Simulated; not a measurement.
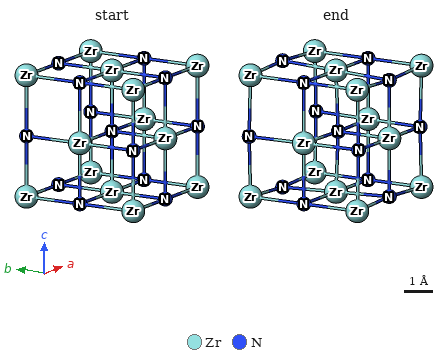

The structure of a defect cell of composition Zr7N8 (coarse preliminary run) before (left) and after (right) a relaxation, at one scale.

A ball-and-stick model of the atoms within 4.2 Å of the atom that moves most (axes of the conventional cell (4 times the calculation's cell)), seen from a free direction. Lengths and directions refer to the drawn axes.

Case: Zr vacancy (site b), charge +0, atoms relaxed at the host's cell.

Method: DFT PBE, scalar-relativistic, plane waves, PAW. Set-up: plane-wave cutoff 420 eV; k-point mesh 1 × 1 × 1; occupations gaussian; smearing width 0.1 eV; no spin polarisation; atoms relaxed in a fixed cell; force threshold 0.025 eV/Å; at most 45 steps.

Summarise the run.

Over 3 accepted moves (4 points after the start) the energy falls by 0.375 eV per cell of the calculation. The largest force component goes from 1.2 to 0.00041 eV/Å. 1 step only repeated the SCF at the same geometry. The largest moves, 0.096 Å, are those of N atoms. Zr stays in place. The lattice vectors keep their values. Some distances before and after: N–Zr 2.297 → 2.201 Å. Among the angles between lasting bonds that change: Zr–N–Zr 180.0° → 175.2°, Zr–N–Zr 90.0° → 92.4°. The run took 4.8 s on 4 threads of Intel(R) Xeon(R) Processor @ 2.70GHz, on a shared host, peak memory 0.42 GiB.

Limits of the set-up: the k-point mesh may be coarse for a cell with partly filled bands; the periodic images lie only 6.5 Å apart, so the values are limited by the cell's size.
